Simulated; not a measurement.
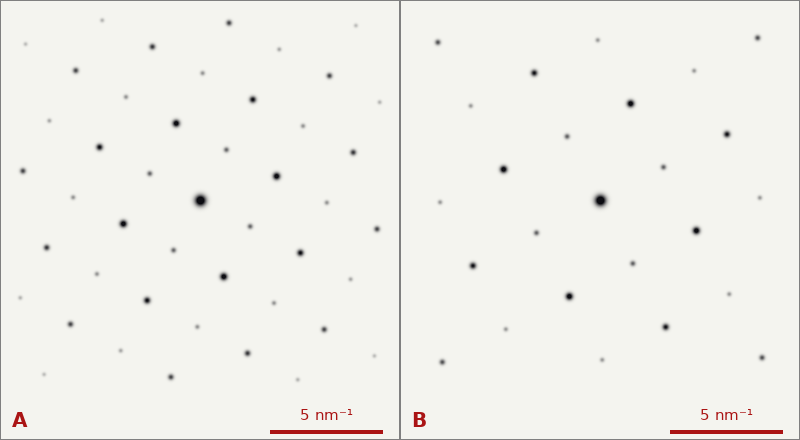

Kinematic electron diffraction patterns (120 kV, B = 0.5 Å², same scale, each along a low-index zone) of two structures of composition GaSb, each relaxed at zero pressure with DFT PBE, scalar-relativistic, plane waves, PAW.

The structures (standard cells):
1. I-4m2 (No. 119), a = 5.539 Å, c = 3.152 Å, 4 atoms; started from a database entry (measured or computed)
2. F-43m (No. 216), a = 6.215 Å, 8 atoms; started from a database entry (measured or computed)

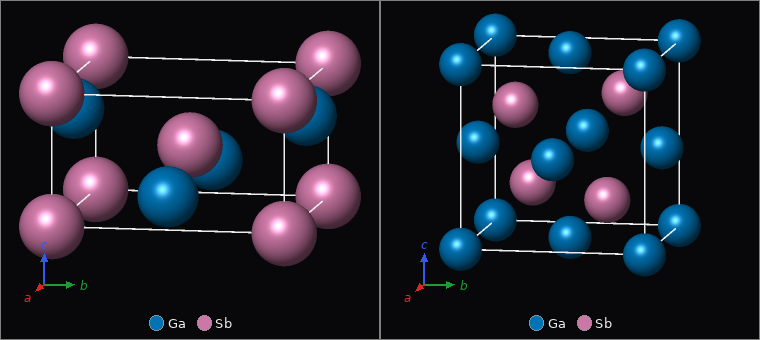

Drawings of the structures 1 to 2, from left to right (each may span several cells).

Which pattern belongs to which structure, and along which zone?

Answer. A is structure 1 along [001]: square net of 1 -1 0 at d = 3.92 Å and 1 1 0 at d = 3.92 Å, 90.0° apart. B is structure 2 along [001] or an equivalent direction: square net of 2 0 0 at d = 3.11 Å and 0 2 0 at d = 3.11 Å, 90.0° apart.

Rank the structures by their computed energy.

Answer. Structure 2 (F-43m, 30.01 Å³ an atom) is the lowest of these; structure 1 (I-4m2, 24.17 Å³ an atom) lies about 190 meV an atom higher. These are static energies at 0 K; other structures, not shown, may lie lower still.

Cost: of two timed runs behind this (PBE cell relaxation; inputs of 2 atoms), the shorter took 49 s of wall time and the longer 4.2 min, on one thread of Intel Xeon 6975P-C (Granite Rapids). Launch command: `dft run input.yaml --threads 1 --pin off --max-ram 2560MiB --backend cpu --events-out ev --progress --plain --runs-dir out`. The hosts were shared with other jobs. The program was a development build.
